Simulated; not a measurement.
# LiZn15S16 (cell charge −1, with a compensating background) (cell with a defect): what the fields show

```
Li Zn S
1.0
    -5.35615   -5.35615    5.35615
     5.35615    5.35615    5.35615
    -5.35615    5.35615   -5.35615
Li Zn S
1 15 16
Direct
  0.25000 0.50000 0.25000
  0.50145 0.50000 0.00361
  0.25000 0.75145 0.00361
  0.75000 0.50000 0.75000
  0.49639 0.74639 0.74784
  0.25000 0.00000 0.75000
  0.00361 0.50000 0.50145
  0.74784 0.74639 0.49639
  0.49639 0.99784 0.49639
  0.25000 0.25361 0.50145
  0.00361 0.75145 0.25000
  0.75000 0.00000 0.25000
  0.50145 0.25361 0.25000
  0.99855 0.00216 0.99855
  0.75216 0.24855 0.99855
  0.99855 0.24855 0.75216
  0.99770 0.24770 0.99770
  0.25000 0.24996 0.75087
  0.99996 0.50000 0.75087
  0.50004 0.25092 0.50004
  0.25000 0.50000 0.50230
  0.00092 0.75004 0.50004
  0.75087 0.24996 0.25000
  0.50230 0.50000 0.25000
  0.25000 0.75230 0.25000
  0.99996 0.00087 0.25000
  0.75087 0.50000 0.99996
  0.50004 0.75004 0.00092
  0.25000 0.00087 0.99996
  0.74913 0.74908 0.74913
  0.49908 0.99913 0.74913
  0.74913 0.99913 0.49908
```

Level of theory: DFT PBEsol, scalar-relativistic, plane waves, PAW.

The density is the valence pseudo-density of a PAW calculation; it isn't the true density close to the nuclei.

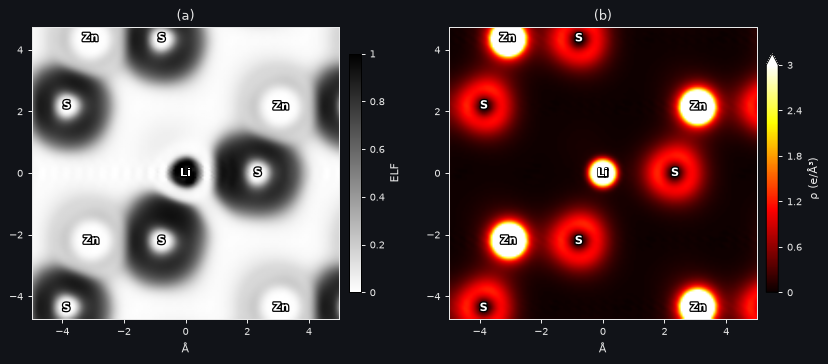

Figure 1. (a) electron localisation function; (b) valence pseudo-density on the (11̄0) plane of the calculation cell.

**What does the map show?**

The section cuts through Li, Zn and S sites.
Zn–S (2.28 Å): ρ is about 0.57 e/Å³ halfway; the ELF peaks at about 0.90 in the valence shell of S, 0.8 Å from its nucleus, and is about 0.55 at the midpoint.
Li–S (2.34 Å): ρ at the midpoint is about 0.37 e/Å³; the ELF peaks at about 0.95 in the valence shell of S, 0.9 Å from its nucleus, and falls to about 0.05 next to Li; an ionic contact with no shared pair.
Zn–S (2.32 Å): ρ is about 0.54 e/Å³ halfway; the ELF peaks at about 0.90 in the valence shell of S, 0.8 Å from its nucleus, and is about 0.55 at the midpoint.
The density dies away to nearly zero in the voids.
The features right at Li lie inside the PAW spheres, where the map follows smoothed inner orbitals and isn't to be read closely.

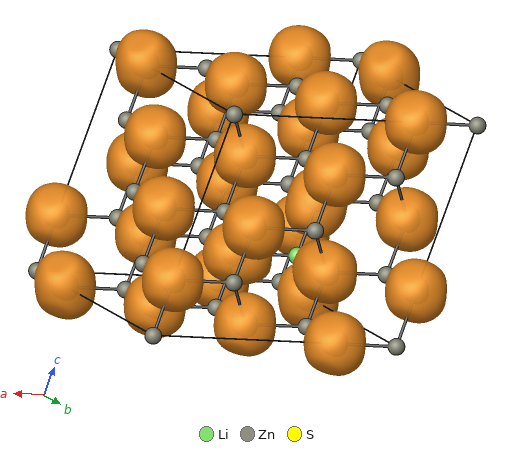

Figure 2. Isosurface of the electron localisation function at 0.65 (orange), seen at an oblique angle. Core shells and regions of very low density are left out. Sticks mark near contacts.

**What do the ELF domains correspond to?**

The surface consists of 16 regions wrapped around S (the valence shell of each), counted in one cell of 32 atoms. Any copies at cell faces, edges or corners count once.

**Does the calculation give a band gap?**

It is gapped, with a Kohn–Sham gap of 3.7 eV on the k-point mesh, an upper bound to the gap of this method.

The PBEsol relaxation behind this (32 atoms in its input) took 23 s (wall time) on 8 threads of Arm Neoverse V1, with a peak memory of 1.4 GiB. Command: `dft run input.yaml --threads 8 --pin off --max-ram 16384MiB --backend cpu --events-out ev --progress --plain --runs-dir out`. The host was shared with other jobs. The program was a development build.
